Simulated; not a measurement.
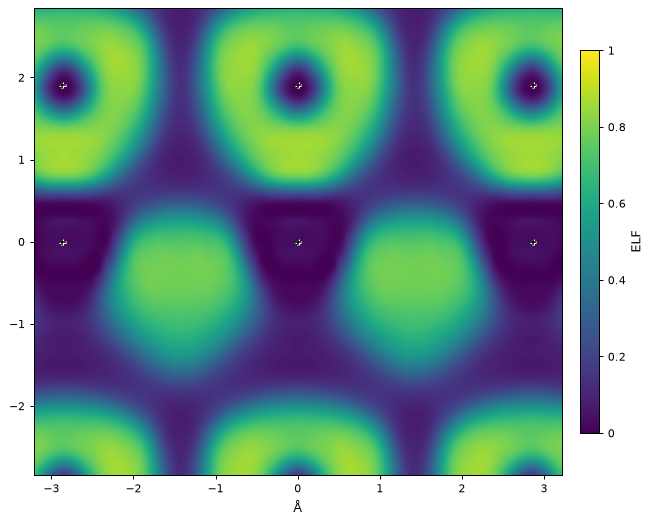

The ELF on a plane through atoms (crosses mark nuclei in the plane).

Computed with DFT PBEsol, scalar-relativistic, plane waves, PAW.

Candidates:
A. Al₂Ru, a = 4.70 Å, b = 7.98 Å, c = 8.77 Å, α = 90.00°, β = 90.00°, γ = 90.00°. Space group Fddd; a cell that goes back to a database of computed crystals (as listed there, or changed since), not necessarily the ambient phase; computed without spin polarisation.
B. AlN, a = 2.86 Å, b = 2.86 Å, c = 4.98 Å, α = 90.00°, β = 90.00°, γ = 120.00°. Space group P6₃mc; changed on purpose from its base cell (strain -0.080 along x and y, +0.000 along z, atoms carried along); not relaxed (largest force 1.5 eV/Å); computed pressure about 50 GPa in this cell.

Q: Which candidate gave the map?

A: Candidate B: AlN on the (010) plane of the conventional cell, which holds Al and N. Al–N (1.90 Å): the ELF peaks at about 0.85 between the atoms; a shared but strongly polarised pair.

Wall-clock times: PBEsol single point (4 atoms), 2.3 s on 2 threads of Intel Xeon at 2.7 GHz; PBEsol cell relaxation (6 atoms), 29 s on 2 threads of Intel Xeon 6975P-C (Granite Rapids). The times give a sense of scale, and aren't a controlled comparison. The hosts were shared, and the program was a development build.
